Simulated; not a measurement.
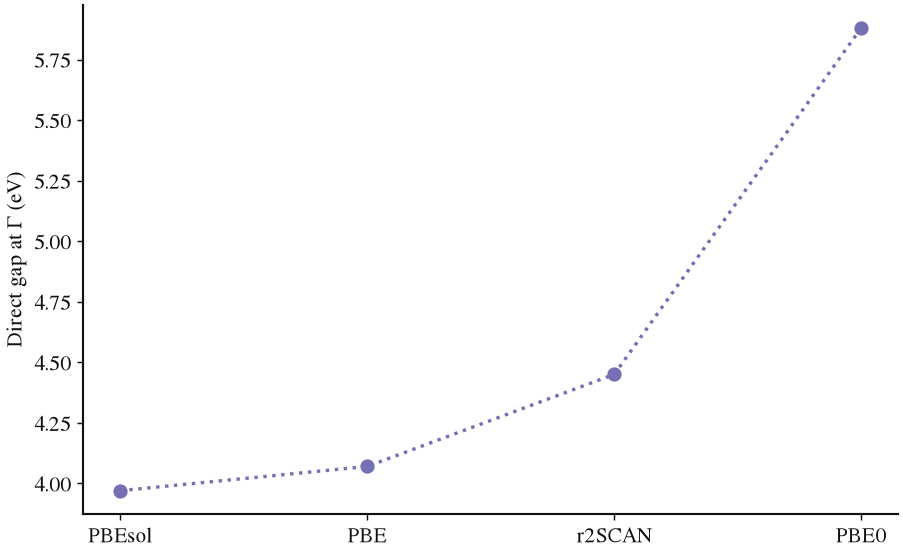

Direct gap at Γ, by several methods on one cell of SiS₂, space group Ibam (No. 72), 6 atoms in the primitive cell; a = 6.18 Å, b = 6.18 Å, c = 6.18 Å, α = 126.51°, β = 78.94°, γ = 126.64°. All runs are without spin-orbit coupling and carry no moments. The smallest gap is indirect or lies off these points.

```
method      program  Γ (eV)
PBEsol  LAPW    3.97
   PBE  LAPW    4.07
r2SCAN  LAPW    4.45
  PBE0      unnamed    5.88
```

One method is left out: HSE06. Predict its row. It was run as: HSE06, built-in PAW, 6×6×6 k mesh, 420 eV cutoff, Fermi-Dirac smearing of 0.05 eV.

Answer. HSE06 screens off the long-range part of PBE0's exact exchange, so it lies between PBE and PBE0, here 0.74 eV under PBE0 at Γ. HSE06 gives 5.14 eV at Γ, which is +1.07 eV from PBE at Γ.

How do the methods rank at Γ?

Answer. From low to high: PBEsol 3.97, PBE 4.07, r2SCAN 4.45, HSE06 5.14, PBE0 5.88 eV.

Settings. PBEsol: all-electron LAPW, 7×7×7 k mesh, Fermi-Dirac smearing of 0.05 eV. PBE: all-electron LAPW, 7×7×7 k mesh, Fermi-Dirac smearing of 0.05 eV. r2SCAN: all-electron LAPW, 7×7×7 k mesh, Fermi-Dirac smearing of 0.05 eV. PBE0: built-in PAW, 6×6×6 k mesh, 420 eV cutoff, Fermi-Dirac smearing of 0.05 eV.

These are five of the 7 methods that were run on this cell. The runs come from different bases and meshes, which adds differences of its own. LDA, GGA and most meta-GGA functionals understate gaps. HSE06 and PBE0: the PAW data sets were made with another functional. Over all k points computed the smallest gap is 2.69 eV in PBEsol, 2.78 eV in PBE, 3.17 eV in r2SCAN, 3.89 eV in HSE06 and 4.63 eV in PBE0.

Wall time of the runs with 6 atoms in the input: PBE band structure, 77 s on 4 threads; r2SCAN band structure, 86 s on 4 threads; PBEsol band structure, 96 s on 4 threads; PBE0 band structure, 3.7 min on one NVIDIA H100 GPU, with 2 threads; HSE06 band structure, 3.9 min on one NVIDIA H100 GPU, with 2 threads. They ran on 2 to 4 threads of AMD EPYC 7R13 (Zen 3) or Intel Xeon at 2.5 GHz (Skylake/Cascade Lake), plus one NVIDIA H100 GPU for 2 of the runs. Each time covers all that its run computed. The hosts were shared, and the program was a development build.
